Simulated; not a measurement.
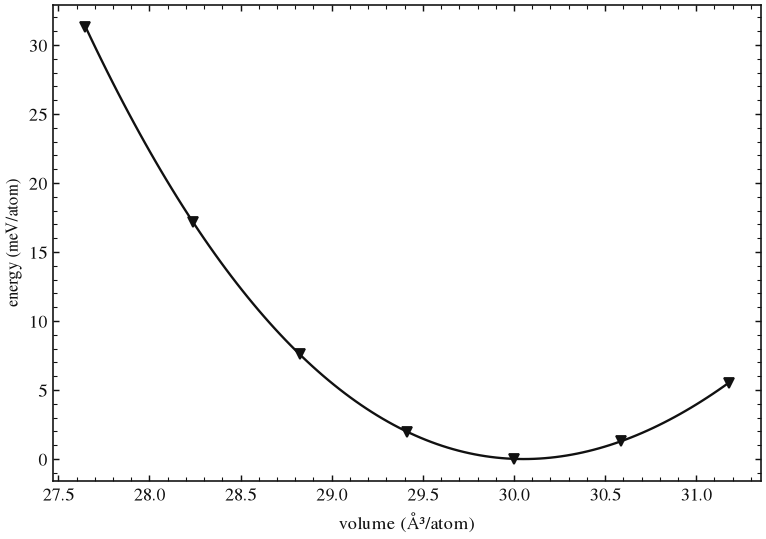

The figure shows the energy against volume for PbSe, space group Cmcm (No. 63).

Starting cell:
```cif
data_structure
_symmetry_space_group_name_H-M 'P 1'
_symmetry_Int_Tables_number 1
_cell_length_a 6.5014
_cell_length_b 6.5014
_cell_length_c 4.4505
_cell_angle_alpha 90.000
_cell_angle_beta 90.000
_cell_angle_gamma 141.287
_cell_volume 117.65
loop_
_atom_site_label
_atom_site_type_symbol
_atom_site_fract_x
_atom_site_fract_y
_atom_site_fract_z
_atom_site_occupancy
Pb1 Pb 0.36824 0.63176 0.25000 1
Pb2 Pb 0.63176 0.36824 0.75000 1
Se1 Se 0.13871 0.86129 0.25000 1
Se2 Se 0.86129 0.13871 0.75000 1
```

Calculation: plane-wave DFT, no spin polarisation; energies at scaled volumes of the given cell, shape and fractions fixed, counted from the fit's minimum, third-order Birch-Murnaghan fit. Level: PBE.

```
       setting        value
        k mesh        7×7×6
   occupations  Fermi–Dirac
smearing width      0.05 eV
    potentials   built-in PAW
   wave cutoff       420 eV
density cutoff      1680 eV
```

From this curve and the settings, what does the calculation give for the pressure at the same points?

The pressure falls from 4.50 GPa at volume 27.65 Å³/atom to −1.52 GPa at 31.18 Å³/atom, and changes sign near 30.06 Å³/atom.

| volume (Å³/atom) | pressure (GPa) |
| --- | --- |
| 27.65 | 4.50 |
| 28.24 | 3.21 |
| 28.82 | 2.05 |
| 29.41 | 1.01 |
| 30.00 | 0.08 |
| 30.59 | −0.76 |
| 31.18 | −1.52 |

Limits of the calculation: spin-orbit coupling left out, heavy elements; the atomic fractions, and in a volume scan the shape, are frozen while scaling, which makes layered, chain and framework solids too stiff.

Run time: the PBE equation of state behind this (4 atoms in its input) took 38 s on 2 threads of AMD EPYC 7B13 (Zen 3). The host was shared with other jobs. The program was a development build.
